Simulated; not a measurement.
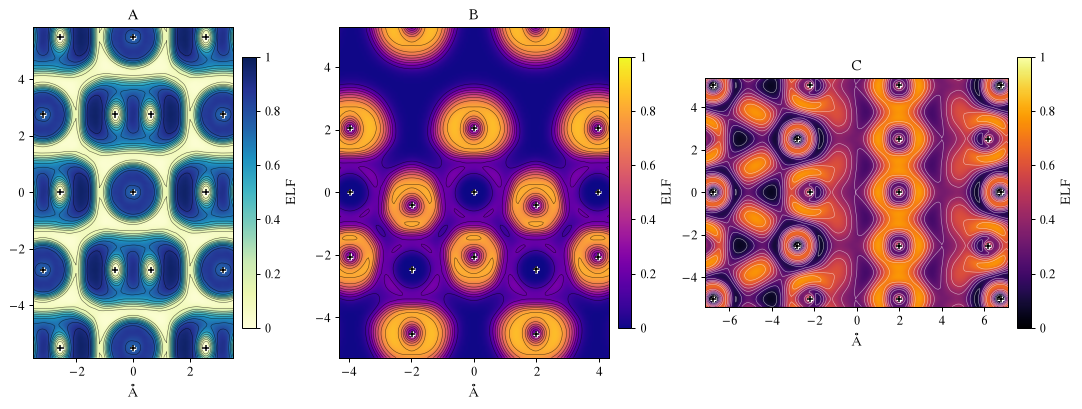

The electron localisation function of 3 systems, each on a plane through atoms (crosses mark nuclei in the plane).

Level of theory: DFT PBE, scalar-relativistic, plane waves, PAW.

System 1: SnO2, the (100) plane of the conventional cell. Space group I4₁/amd; a structure from a database of computed crystals, not necessarily the ambient phase; changed on purpose from its base cell (volume × 0.91, shape and atoms relaxed); computed pressure about 16 GPa in this cell.

```
Sn O
1.0
     3.96158    0.00000    0.00000
     0.00000    3.96158    0.00000
     0.00000    0.00000    9.86682
Sn O
4 8
Direct
  0.00000 0.50000 0.25000
  0.50000 0.00000 0.75000
  0.00000 0.00000 0.00000
  0.50000 0.50000 0.50000
  0.00000 0.00000 0.79144
  0.50000 0.50000 0.29144
  0.00000 0.50000 0.45856
  0.50000 0.00000 0.95856
  0.00000 0.00000 0.20856
  0.50000 0.50000 0.70856
  0.00000 0.50000 0.04144
  0.50000 0.00000 0.54144
```

System 2: CaC2, the (11̄0) plane of the conventional cell. Space group I4/mmm; a cell that goes back to a database of computed crystals (as listed there, or changed since), not necessarily the ambient phase.

System 3: TiSi2, the (101) plane of the conventional cell. Space group Cmcm; a cell that goes back to a database of computed crystals (as listed there, or changed since), not necessarily the ambient phase; computed without spin polarisation.

```cif
data_structure
_symmetry_space_group_name_H-M 'P 1'
_symmetry_Int_Tables_number 1
_cell_length_a 3.5476
_cell_length_b 13.5607
_cell_length_c 3.5792
_cell_angle_alpha 90.000
_cell_angle_beta 90.000
_cell_angle_gamma 90.000
_cell_volume 172.19
loop_
_atom_site_label
_atom_site_type_symbol
_atom_site_fract_x
_atom_site_fract_y
_atom_site_fract_z
_atom_site_occupancy
Ti1 Ti 0.00000 0.10318 0.75000 1
Ti2 Ti 0.50000 0.60318 0.75000 1
Ti3 Ti 0.00000 0.89682 0.25000 1
Ti4 Ti 0.50000 0.39682 0.25000 1
Si1 Si 0.00000 0.44085 0.75000 1
Si2 Si 0.50000 0.94085 0.75000 1
Si3 Si 0.00000 0.55915 0.25000 1
Si4 Si 0.50000 0.05915 0.25000 1
Si5 Si 0.00000 0.75017 0.75000 1
Si6 Si 0.50000 0.25017 0.75000 1
Si7 Si 0.00000 0.24983 0.25000 1
Si8 Si 0.50000 0.74983 0.25000 1
```

### Match each panel to its system.

Panel A is system 2, CaC2: the plane holds Ca and C. C–C (1.26 Å): the ELF peaks at about 0.90 between the atoms. Panel B is system 1, SnO2: the plane holds Sn and O. Sn–O (2.02 Å): the ELF peaks at about 0.80 in the valence shell of O, 0.6 Å from its nucleus, and is about 0.25 at the midpoint (no localised pair shows between them). Panel C is system 3, TiSi2: the plane holds Ti and Si. Ti–Si (2.59 Å): the ELF peaks at about 0.75 in the valence shell of Si, 0.9 Å from its nucleus, and is about 0.40 at the midpoint.

Wall time of the runs: PBE cell relaxation (3 atoms), 23 s; PBE fixed-volume relaxation (6 atoms), 1.8 min; PBE single point (6 atoms), 2.7 min. They ran on one thread of Arm Neoverse V1. Launch command: `dft run input.yaml --threads 1 --pin off --max-ram 2560MiB --backend cpu --events-out ev --progress --plain --runs-dir out`. This isn't a like-for-like benchmark. The hosts were shared, so the times are rough. The program was a development build.
